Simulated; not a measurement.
```
CELL_PARAMETERS angstrom
5.32381 0.00000 0.00000
0.00000 5.09790 0.00000
0.00000 0.00000 5.12785
ATOMIC_POSITIONS crystal
Zr 0.96937 0.73423 0.75013
Zr 0.03063 0.26577 0.25013
Zr 0.46937 0.26577 0.75013
Zr 0.53063 0.73423 0.25013
O 0.63548 0.93491 0.89533
O 0.36452 0.06509 0.39533
O 0.13548 0.06509 0.89533
O 0.86452 0.93491 0.39533
O 0.77396 0.46536 0.99855
O 0.22604 0.53464 0.49855
O 0.27396 0.53464 0.99855
O 0.72604 0.46536 0.49855
```

Space group Pca2₁.

All numbers below come from an electronic-structure code, DFT PBE, spin-orbit coupling, plane waves, PAW.

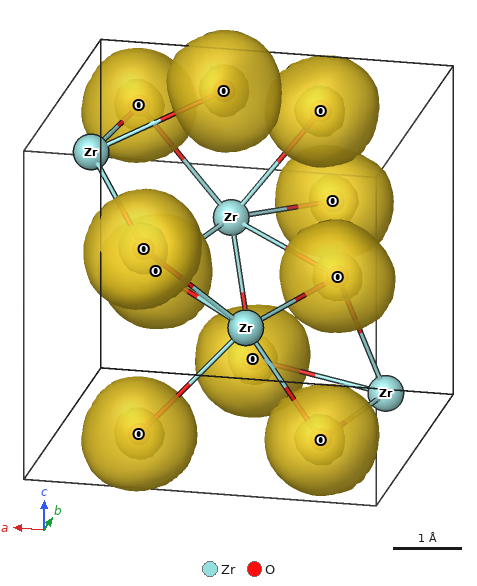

ZrO₂. Isosurface of the ELF at 0.7 (yellow), seen at an oblique angle. Only the valence region is drawn (cores and ρ < 0.01 e/Å³ removed). Sticks mark near contacts.

In a PAW calculation such maps are meaningful between the atoms, not at the nuclei.

Describe the localisation domains.

The surface consists of eight regions wrapped around O (the valence shell of each), counted in one cell of 12 atoms. Any copies at cell faces, edges or corners count once.

Values along some short contacts:
Zr–O (2.04 Å): the ELF peaks at about 0.85 in the valence shell of O, 0.6 Å from its nucleus, and drops to about 0.25 between the two atoms (no localised pair shows between them). Zr–O (2.14 Å): the ELF peaks at about 0.85 in the valence shell of O, 0.6 Å from its nucleus, and drops to about 0.20 between the two atoms; no localised pair shows between them.

Does the calculation make it a metal, or give it a gap?

It is gapped, with a Kohn–Sham gap of 3.9 eV at the computed k-points (the band edges may lie off the mesh, which would make the gap smaller).

Cost: the PBE single point with spin-orbit coupling behind this (12 atoms in its input) took 1.8 min of wall time on 8 threads (processor not recorded). Launch command: `dft run input.yaml --threads 8 --pin off --max-ram 22528MiB --backend cpu --events-out ev --progress --plain --runs-dir out`. The program was a development build.
